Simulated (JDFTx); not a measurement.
**Si: 7 runs along one coordinate**

System: Si (2 atoms in the cell).
Method: Kohn-Sham DFT of a periodic cell, PBEsol, PseudoDojo-SR-PBEsol-0.4.1-standard, no spin polarisation (JDFTx 1.7.0 (patched build)).

The 7 runs differ only in the geometry, by an even scaling of the cell at fixed fractional positions. The structure derives from a Materials Project entry.

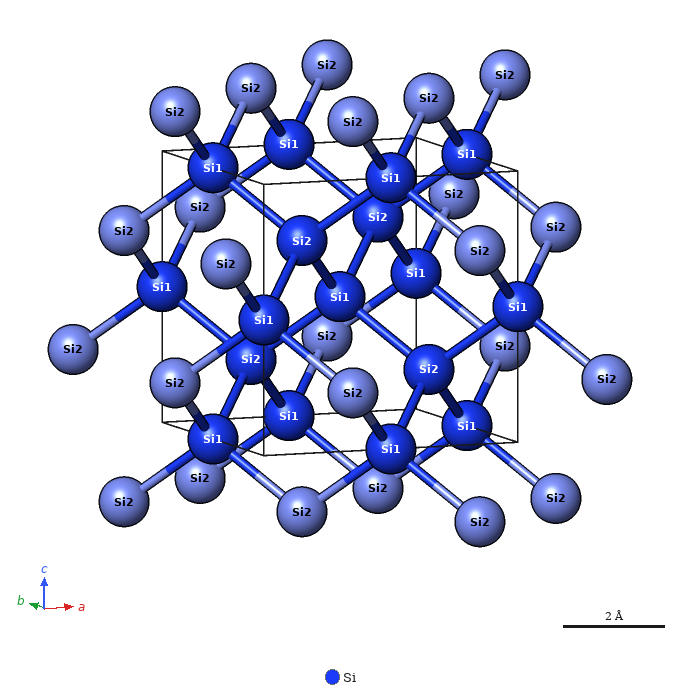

Figure 1. The structure of run 4 (ball-and-stick view of the cell 4 times as large as that of the calculation, set on its symmetry axes, seen slightly off an axis; neighbours outside the cell are drawn fainter; atoms are numbered from 1 in the order of the input). An atom can appear more than once, as a periodic image.

### Input of run 4
```
lattice \
    0.0000000000     5.1435532945     5.1435532945 \
    5.1435532945     0.0000000000     5.1435532945 \
    5.1435532945     5.1435532945     0.0000000000
coords-type Lattice
ion Si     0.5000000000     0.5000000000     0.5000000000 1
ion Si     0.7500000000     0.7500000000     0.7500000000 1

ion-species pseudo/Si.upf
elec-cutoff 18 144
elec-ex-corr gga-PBEsol
kpoint-folding 8 8 8
elec-smearing Fermi 0.0018374661
elec-n-bands 9
electronic-SCF nIterations 100 energyDiffThreshold 1e-09
electronic-minimize nIterations 30 energyDiffThreshold 1e-7
forces-output-coords Cartesian

dump-name run.$VAR
dump End Ecomponents EigStats BandEigs Kpoints Forces Stress ElecDensity Dtot KEdensity
```

Command:
```bash
jdftx -c 1 -i Si.in -o Si.out
```

Lattice vectors (Å) and fractional positions of run 4:
```
   0.000000    2.721851    2.721851
   2.721851    0.000000    2.721851
   2.721851    2.721851    0.000000
Si  0.500000  0.500000  0.500000
Si  0.750000  0.750000  0.750000
```

Run 2 differs from it as follows:
```diff
-    0.0000000000     5.1435532945     5.1435532945 \
-    5.1435532945     0.0000000000     5.1435532945 \
-    5.1435532945     5.1435532945     0.0000000000
+    0.0000000000     5.0740372960     5.0740372960 \
+    5.0740372960     0.0000000000     5.0740372960 \
+    5.0740372960     5.0740372960     0.0000000000
```

### Results, with one run withheld

| run | volume per atom (Å³) | free energy per atom, from the lowest run given (meV) | pressure (GPa) | gap on the mesh (eV) |
| --- | --- | --- | --- | --- |
| 1 | 18.955 | 18.21 | 5.76 | 0.42 |
| 2 | 19.358 | ? | ? | ? |
| 3 | 19.761 | 0.80 | 1.27 | 0.49 |
| 4 | 20.165 | 0.00 | −0.64 | 0.52 |
| 5 | 20.568 | 3.78 | −2.37 | 0.55 |
| 6 | 20.971 | 11.67 | −3.91 | 0.58 |
| 7 | 21.375 | 23.26 | −5.31 | 0.61 |

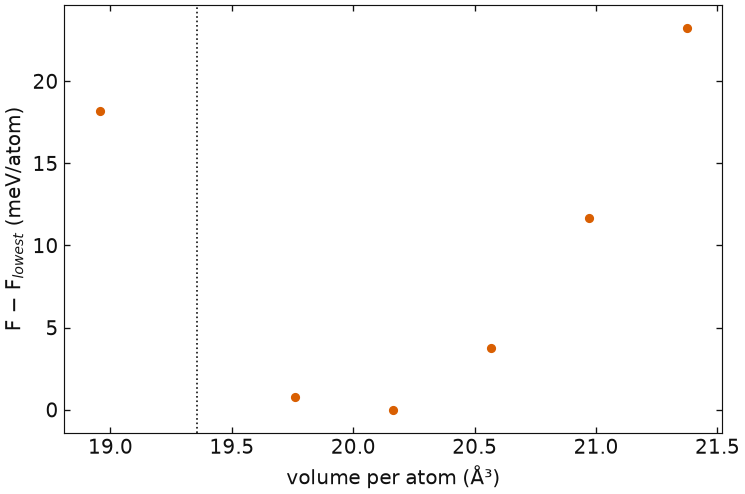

Figure 2. Free energy per atom of the runs given; the dotted line marks run 2.

Fit the runs given and predict run 2.

A cubic polynomial in V^(−2/3) (the Birch–Murnaghan form), fitted to the 6 runs given, misses them by at most 0.01 meV per atom. With x = V^(−2/3) − 0.13450 Å⁻², it reads F = 0.58889 − 1561.2 x + 7.1169e+05 x² + 8.5915e+05 x³ (meV per atom). At run 2 it gives 6.67 meV per atom, and the run itself gives 6.69. The slope of the fit gives a pressure −dF/dV of 3.42 GPa there, and the run prints 3.40 GPa. The fit has its minimum at 20.028 Å³ per atom, where V d²F/dV² gives 93.4 GPa: the bulk modulus at this level, since symmetry fixes the shape and the positions. The gap on the mesh goes, without turning, from 0.42 eV in run 1 to 0.61 eV in run 7; run 2 has 0.45 eV. These are gaps of this functional on this mesh, which can miss the band edges; they aren't the measured gap.

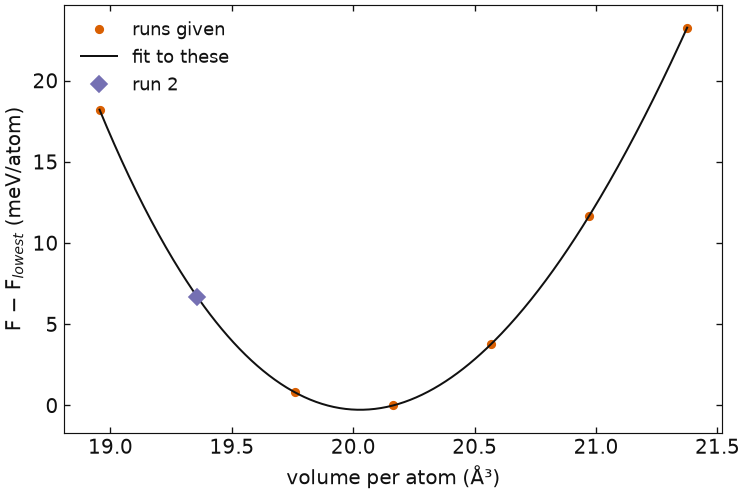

Figure 3. The fit and the withheld run.

### Some lines of the output (run 2)
```
[...]
unit cell volume = 261.271
     Etot =       -7.9312979689282912
        F =       -7.9313022432132296
	HOMO-LUMO gap: +0.016589
	Optical gap  : +0.092831 at state 0 ( [ +0.000000 +0.000000 +0.000000 ] spin 0 )
```

Time and hardware: 7 timed runs behind this (PBEsol equation of state; inputs of 2 atoms) took 9.7 to 11 s of wall time each (median 10 s), on one thread of Intel Xeon Platinum 8488C (Sapphire Rapids). The hosts were shared, so the times are rough.
